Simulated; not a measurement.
Take the following structure.

```
Si Ge
1.0
     3.91944    0.00000    0.00000
     0.00000    3.91944    0.00000
     0.00000    0.00000    5.54292
Si Ge
2 2
Direct
  0.50000 0.00000 0.70941
  0.00000 0.50000 0.20941
  0.50000 0.50000 0.50000
  0.00000 0.00000 0.00000
```

Q: Work out the structure from the coordinates.

A: The formula is SiGe. The atoms follow space group Imm2 (No. 44); the Bravais lattice is body-centred orthorhombic. With Z = 2, the cell contains 2 Si, 2 Ge. The polyhedra are GeSi4 tetrahedra; they share corners. Each Si has four Ge in a distorted tetrahedral arrangement at 2.28 to 2.54 Å. The neighbours of Ge are four Si in a distorted tetrahedral arrangement at 2.28 to 2.54 Å. The bonds build a three-dimensional framework.

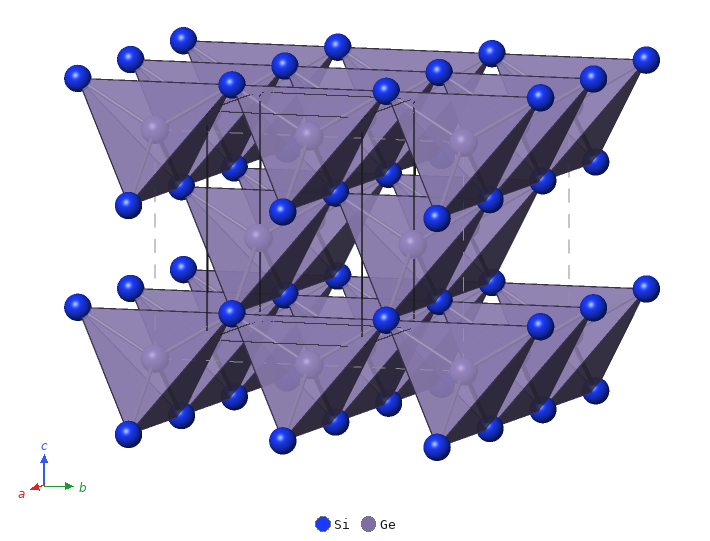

This polyhedral model is shown slightly off an axis. The drawing covers 2×2×1 cells, and the solid lines enclose one conventional unit cell. A few atoms beyond the faces are included. Colours: silicon blue, germanium purple.

It goes back to a structure listed in the Materials Project. The cell was then strained or its atoms displaced on purpose. A calculation with the program used it as input.

At this level of theory the cell isn't at rest (force components up to 2.6 eV/Å), so its distances can differ from those at equilibrium, the more so the softer the solid.

The PBE single point behind this (2 atoms in its input) took 29 s of wall time on one thread (processor not recorded). Command: `dft run input.yaml --threads 1 --pin off --max-ram 1331MiB --backend cpu --events-out ev --progress --plain --runs-dir out`. The program was a development build.
